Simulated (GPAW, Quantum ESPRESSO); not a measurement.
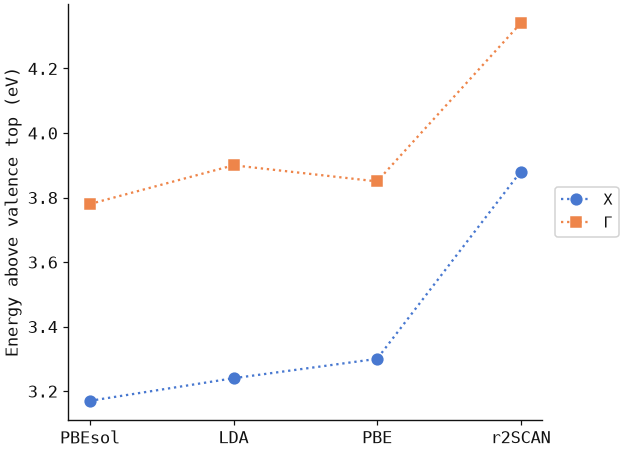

Lowest conduction level at each named k point, counted from the valence-band top at Γ, by several methods on one cell of zincblende AlN, space group F-43m (No. 216), 2 atoms in the primitive cell; cubic a = 4.425 Å. All runs are without spin-orbit coupling and carry no moments. The cell is at −7 GPa in PBE.

```
method           program  X (eV)  Γ (eV)
PBEsol  Quantum ESPRESSO    3.17    3.78
   LDA  Quantum ESPRESSO    3.24    3.90
   PBE  Quantum ESPRESSO    3.30    3.85
r2SCAN  Quantum ESPRESSO    3.88    4.34
```

**Estimate the G0W0@LDA values. It was run as: LDA, the program's PAW data sets (release 1.2.1) made for this functional, 6×6×6 k mesh, 650 eV cutoff, Fermi-Dirac smearing of 0.001 eV (GPAW 26.7.0), G0W0 with response cutoff 250 eV, frequency model plasmon pole and response bands 194, extrapolated in the response cutoff.**

It starts from LDA, whose row gives 3.24 eV at X in another program. G0W0@LDA gives 4.88 eV at X and 5.51 eV at Γ, which is +1.64 eV from LDA at X.

**How do the methods rank at X?**

From low to high: PBEsol 3.17, LDA 3.24, PBE 3.30, r2SCAN 3.88, G0W0@LDA 4.88 eV. Too close to rank are PBEsol against LDA (different potentials) and LDA against PBE (different potentials).

**Do the methods agree on which of these conduction levels is lowest?**

Yes: all put it at X.

Settings. PBEsol: PseudoDojo 0.4.1 SR PBEsol standard, 10×10×10 k mesh, 1143 eV cutoff, Fermi-Dirac smearing of 0.05 eV (Quantum ESPRESSO). LDA: PseudoDojo 0.4.1 SR LDA standard, 10×10×10 k mesh, 1143 eV cutoff, Fermi-Dirac smearing of 0.05 eV (Quantum ESPRESSO 7.5). PBE: PBE with D3(BJ) dispersion, PseudoDojo 0.4.1 SR PBE standard, 10×10×10 k mesh, 1143 eV cutoff, Fermi-Dirac smearing of 0.05 eV (Quantum ESPRESSO 7.5). r2SCAN: SG15 PBE 1.2, 8×8×8 k mesh, 1197 eV cutoff, Fermi-Dirac smearing of 0.05 eV (Quantum ESPRESSO 7.5).

These are five of the 9 methods that were run on this cell. Runs that lie over 0.07 eV from the median of the programs for their method weren't drawn. The runs come from different programs and meshes, which adds differences of its own. The usual form of AlN is wurtzite. LDA, GGA and most meta-GGA functionals understate gaps. r2SCAN: the potentials were made for another functional. G0W0@LDA: the k mesh is coarse. G0W0@LDA: the quasiparticle gap is taken among the few k points that were corrected. G0W0@LDA: the long-wavelength limit can be off by a per cent or two.

Wall times with 2 atoms in the input: LDA single point in Quantum ESPRESSO, 12 s on one thread; PBEsol single point in Quantum ESPRESSO, 13 s on one thread; PBE+D3(BJ) single point in Quantum ESPRESSO, 13 s on one thread; r2SCAN single point in Quantum ESPRESSO, 77 s on 4 MPI ranks. They ran on Arm Neoverse V2 or Intel Xeon Platinum 8488C (Sapphire Rapids). This isn't a like-for-like benchmark. The hosts were shared with other jobs.
